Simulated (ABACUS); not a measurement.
# Geometry relaxation of Cr (part 4 of 4)

The same run, continued: Cr (Im-3m, 1 atom in the cell); Kohn-Sham DFT of a periodic cell, WC, SPMS ONCV 1.0 PBE, spin-polarised (ABACUS 3.10.1); cutoff 1292.54 eV, 10×10×10 k-mesh, fermi-dirac of 0.05 eV, collinear spins. The structure derives from a Materials Project entry.

Geometry of the input (Å; fractional positions):
```
-1.4844  1.4844  1.4844
1.4844  -1.4844  1.4844
1.4844  1.4844  -1.4844
Cr 0.0000  0.0000  0.0000
```

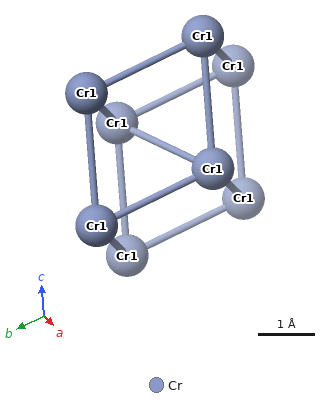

Fig. 1: The geometry at step 4 of the log (ball-and-stick view of the cell of the calculation, seen at an oblique angle; atoms are numbered from 1 in the order of the input).

## The program's output, continued
```
----------------------------------------------------------
 E_KohnSham     -172.2354884347      -2343.3840405256
 E_KS(sigma->0) -172.2352859475      -2343.3812855451
 E_Harris       -172.2354309434      -2343.3832583151
 E_band         -7.5586326763        -102.8404734872
 E_one_elec     -40.2186408014       -547.2026807138
 E_Hartree      29.1330965666        396.3761136896
 E_xc           -23.9508388614       -325.8678803942
 E_Ewald        -137.1987003641      -1866.6840831462
 E_entropy(-TS) -0.0004049745        -0.0055099610
 E_descf        0.0000000000         0.0000000000
 E_exx          0.0000000000         0.0000000000
 E_Fermi        1.6611446443         22.6010323641
----------------------------------------------------------

 charge density convergence is achieved
 final etot is -2343.38404052557 eV
 EFERMI = 22.60103236405 eV

 STATE ENERGY(eV) AND OCCUPATIONS    NSPIN == 2
SPIN UP :
[... levels at 24 further k points ...]

------------------------------------------------------------------------------------------
 TOTAL-FORCE (eV/Angstrom)
------------------------------------------------------------------------------------------
                       Cr1         0.0000000000         0.0000000000         0.0000000000
------------------------------------------------------------------------------------------

----------------------------------------------------------------
 TOTAL-STRESS (KBAR)
----------------------------------------------------------------
        11.2671738087         0.0000000000         0.0000000000
         0.0000000000        11.2671738087        -0.0000000000
        -0.0000000000        -0.0000000000        11.2671738087
----------------------------------------------------------------
 TOTAL-PRESSURE: 11.267174 KBAR

 Largest gradient in force is 0.000000 eV/A.
 Threshold is 0.020000 eV/A.

 Largest gradient in stress is 11.267174 kbar.
 Threshold is 0.500000 kbar.

 Relaxation is not converged yet!
DIRECT COORDINATES
    atom                   x                   y                   z     mag                  vx                  vy                  vz
taud_Cr1            0.0000000000        0.0000000000        0.0000000000  3.0000        0.0000000000        0.0000000000        0.0000000000

                          Volume (Bohr^3) = 70.481947
                             Volume (A^3) = 10.444334

 Lattice vectors: (Cartesian coordinate: in unit of a_0)
            -1.377021           +1.377021           +1.377021
            +1.377021           -1.377021           +1.377021
            +1.377021           +1.377021           -1.377021
 Reciprocal vectors: (Cartesian coordinate: in unit of 2 pi/a_0)
            +0.000000           +0.363103           +0.363103
            +0.363103           +0.000000           +0.363103
            +0.363103           +0.363103           +0.000000

 -------------------------------------------
 STEP OF RELAXATION : 8
 -------------------------------------------

[... set-up of the moved cell ...]

 PW ALGORITHM --------------- ION=   8  ELEC=   1--------------------------------
 Notice: Threshold on eigenvalues was too large.
 hsover_error=0.140000 > DRHO=0.000016
 Origin diag ethr = 0.010000
 New diag ethr = 0.000000
          total magnetism (Bohr mag/cell) = 0.000066
       absolute magnetism (Bohr mag/cell) = 0.001535
                        nelec for spin up = 7.000033
                      nelec for spin down = 6.999967

 Density error is 0.000013460330
                          Error Threshold = 0.000000117685
----------------------------------------------------------
     Energy           Rydberg                 eV
----------------------------------------------------------
 E_KohnSham     -172.2354940599      -2343.3841170596
 E_Harris       -172.2623473845      -2343.7494752840
 E_Fermi        1.6560109674         22.5311851074
----------------------------------------------------------

[... 3 further cycles ...]
 PW ALGORITHM --------------- ION=   8  ELEC=   5--------------------------------
          total magnetism (Bohr mag/cell) = 0.000017426355
       absolute magnetism (Bohr mag/cell) = 0.000020672147
                        nelec for spin up = 7.000008713178
                      nelec for spin down = 6.999991286822

 Density error is 0.000000000925
                          Error Threshold = 0.000000000135
----------------------------------------------------------
     Energy           Rydberg                 eV
----------------------------------------------------------
 E_KohnSham     -172.2354968249      -2343.3841546793
 E_KS(sigma->0) -172.2352944320      -2343.3814009827
 E_Harris       -172.2354367314      -2343.3833370658
 E_band         -7.6378405283        -103.9181516003
 E_one_elec     -40.4287078456       -550.0607894769
 E_Hartree      29.1957674761        397.2287951578
 E_xc           -23.9465811997       -325.8099519352
 E_Ewald        -137.0555704699      -1864.7367010317
 E_entropy(-TS) -0.0004047858        -0.0055073933
 E_descf        0.0000000000         0.0000000000
 E_exx          0.0000000000         0.0000000000
 E_Fermi        1.6552679603         22.5210759768
----------------------------------------------------------

 charge density convergence is achieved
 final etot is -2343.38415467931 eV
 EFERMI = 22.52107597684 eV

 STATE ENERGY(eV) AND OCCUPATIONS    NSPIN == 2
SPIN UP :
 1/12 kpoint (Cartesian) = 0.00000 0.00000 0.00000 (1409 pws)
       1     -49.403164       0.001000
       2     -19.957275       0.001000
       3     -19.957275       0.001000
       4     -19.957275       0.001000
       5      13.779413       0.001000
       6      21.442304       0.001000
       7      21.442304       0.001000
       8      21.442304       0.001000
       9      23.760606       0.000000
      10      23.760606       0.000000
      11      45.282687       0.000000
      12      45.282687       0.000000
      13      45.282687       0.000000

 2/12 kpoint (Cartesian) = 0.03631 -0.03631 0.00000 (1405 pws)
       1     -49.373297       0.012000
       2     -20.088285       0.012000
       3     -19.996628       0.012000
       4     -19.958448       0.012000
       5      14.256183       0.012000
       6      21.237601       0.012000
       7      21.389629       0.012000
       8      21.794996       0.012000
       9      23.548773       0.000000
      10      23.776249       0.000000
      11      44.419522       0.000000
      12      45.142033       0.000000
      13      45.679661       0.000000

 3/12 kpoint (Cartesian) = 0.07262 -0.07262 0.00000 (1390 pws)
       1     -49.294509       0.012000
       2     -20.424803       0.012000
       3     -20.098682       0.012000
       4     -19.961577       0.012000
       5      15.516540       0.012000
       6      20.731121       0.012000
       7      21.113295       0.012000
       8      22.778207       0.000070
       9      23.348109       0.000000
      10      23.842053       0.000000
      11      41.987197       0.000000
      12      44.015403       0.000000
      13      46.617671       0.000000

 4/12 kpoint (Cartesian) = 0.10893 -0.10893 0.00000 (1378 pws)
       1     -49.195904       0.012000
       2     -20.828903       0.012000
       3     -20.222945       0.012000
       4     -19.965570       0.012000
       5      16.863542       0.012000
       6      20.155110       0.012000
       7      21.094347       0.012000
       8      23.531558       0.000000
       9      23.976492       0.000000
      10      24.148974       0.000000
      11      38.532387       0.000000
      12      42.080706       0.000000
      13      47.573337       0.000000

 5/12 kpoint (Cartesian) = 0.14524 -0.14524 0.00000 (1368 pws)
       1     -49.115115       0.012000
       2     -21.147199       0.012000
       3     -20.322002       0.012000
       4     -19.968902       0.012000
       5      17.272110       0.012000
       6      19.722756       0.012000
       7      22.352780       0.011599
       8      23.805658       0.000000
       9      24.133672       0.000000
      10      25.442209       0.000000
      11      35.171842       0.000000
      12      40.511121       0.000000
      13      45.846478       0.000000

 6/12 kpoint (Cartesian) = 0.18155 0.18155 0.36310 (1376 pws)
       1     -49.084010       0.006000
       2     -21.266907       0.006000
       3     -20.359502       0.006000
       4     -19.970199       0.006000
       5      17.235989       0.006000
       6      19.564531       0.006000
       7      23.455860       0.000000
       8      23.829065       0.000000
       9      24.206710       0.000000
      10      25.999205       0.000000
      11      33.581398       0.000000
      12      39.925822       0.000000
      13      44.881699       0.000000

[... levels at 18 further k points ...]

------------------------------------------------------------------------------------------
 TOTAL-FORCE (eV/Angstrom)
------------------------------------------------------------------------------------------
                       Cr1         0.0000000000         0.0000000000         0.0000000000
------------------------------------------------------------------------------------------

----------------------------------------------------------------
 TOTAL-STRESS (KBAR)
----------------------------------------------------------------
         0.0898751807         0.0000000000         0.0000000000
         0.0000000000         0.0898751807        -0.0000000000
        -0.0000000000        -0.0000000000         0.0898751807
----------------------------------------------------------------
 TOTAL-PRESSURE: 0.089875 KBAR

 Largest gradient in force is 0.000000 eV/A.
 Threshold is 0.020000 eV/A.

 Largest gradient in stress is 0.089875 kbar.
 Threshold is 0.500000 kbar.

 Relaxation is converged!

 --------------------------------------------
 !FINAL_ETOT_IS -2343.3841546793146335 eV
 --------------------------------------------
```

## Trajectory as extended XYZ (Å, eV, eV/Å), 8 frames, from step=0 to step=7
```
1
Lattice="-1.4845 1.4845 1.4845 1.4845 -1.4845 1.4845 1.4845 1.4845 -1.4845" Properties=species:S:1:pos:R:3:forces:R:3 step=0 energy=-2342.88434 pressure_GPa=-49.75
Cr    0.0000    0.0000    0.0000    0.0000   0.0000   0.0000
1
Lattice="-1.1829 1.1829 1.1829 1.1829 -1.1829 1.1829 1.1829 1.1829 -1.1829" Properties=species:S:1:pos:R:3:forces:R:3 step=1 energy=-2340.26200 pressure_GPa=378.06
Cr    0.0000    0.0000    0.0000    0.0000   0.0000   0.0000
1
Lattice="-1.3936 1.3936 1.3936 1.3936 -1.3936 1.3936 1.3936 1.3936 -1.3936" Properties=species:S:1:pos:R:3:forces:R:3 step=2 energy=-2343.36953 pressure_GPa=-11.87
Cr    0.0000    0.0000    0.0000    0.0000   0.0000   0.0000
1
Lattice="-1.3834 1.3834 1.3834 1.3834 -1.3834 1.3834 1.3834 1.3834 -1.3834" Properties=species:S:1:pos:R:3:forces:R:3 step=3 energy=-2343.38198 pressure_GPa=-4.79
Cr    0.0000    0.0000    0.0000    0.0000   0.0000   0.0000
1
Lattice="-1.3819 1.3819 1.3819 1.3819 -1.3819 1.3819 1.3819 1.3819 -1.3819" Properties=species:S:1:pos:R:3:forces:R:3 step=4 energy=-2343.38288 pressure_GPa=-3.65
Cr    0.0000    0.0000    0.0000    0.0000   0.0000   0.0000
1
Lattice="-1.3774 1.3774 1.3774 1.3774 -1.3774 1.3774 1.3774 1.3774 -1.3774" Properties=species:S:1:pos:R:3:forces:R:3 step=5 energy=-2343.38415 pressure_GPa=-0.32
Cr    0.0000    0.0000    0.0000    0.0000   0.0000   0.0000
1
Lattice="-1.3756 1.3756 1.3756 1.3756 -1.3756 1.3756 1.3756 1.3756 -1.3756" Properties=species:S:1:pos:R:3:forces:R:3 step=6 energy=-2343.38404 pressure_GPa=1.13
Cr    0.0000    0.0000    0.0000    0.0000   0.0000   0.0000
1
Lattice="-1.3770 1.3770 1.3770 1.3770 -1.3770 1.3770 1.3770 1.3770 -1.3770" Properties=species:S:1:pos:R:3:forces:R:3 step=7 energy=-2343.38415 pressure_GPa=0.01
Cr    0.0000    0.0000    0.0000    0.0000   0.0000   0.0000
```

The WC cell relaxation behind this needed 20 s of wall time on 4 MPI ranks of AMD EPYC 9R45 (Zen 5). The host was shared, so the time is rough.
